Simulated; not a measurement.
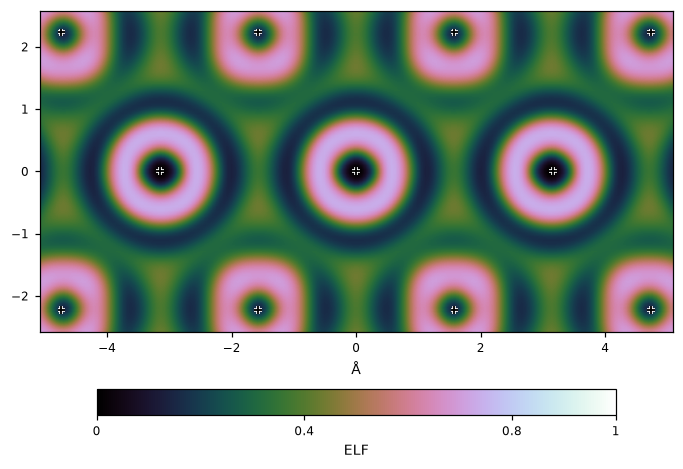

The electron localisation function on a plane through atoms (crosses mark nuclei in the plane).

Method: DFT, r2SCAN, PAW with the program's default frozen-core files, scalar-relativistic.

Candidates:
A. TaRu, a = 3.16 Å, b = 3.16 Å, c = 3.16 Å, α = 90.00°, β = 90.00°, γ = 90.00°. Space group Pm-3m; computed without spin polarisation.
B. Pb, a = 3.96 Å, b = 3.96 Å, c = 3.96 Å, α = 90.00°, β = 90.00°, γ = 90.00°. Space group Im-3m; a cell that goes back to a database of computed crystals (as listed there, or changed since), not necessarily the ambient phase.

Which system is this?

Answer. Candidate A: TaRu on the (011̄) plane of the conventional cell, which holds Ta and Ru. Ta–Ru (2.73 Å): the ELF is about 0.30 at the midpoint; no shared electron pair shows on this line.

Time and hardware: of two timed runs behind this, the shorter needed 7 s of wall time and the longer 32 s, on one thread of Arm Neoverse V1 or Arm Neoverse V2. The hosts were shared with other jobs. The program was a development build.
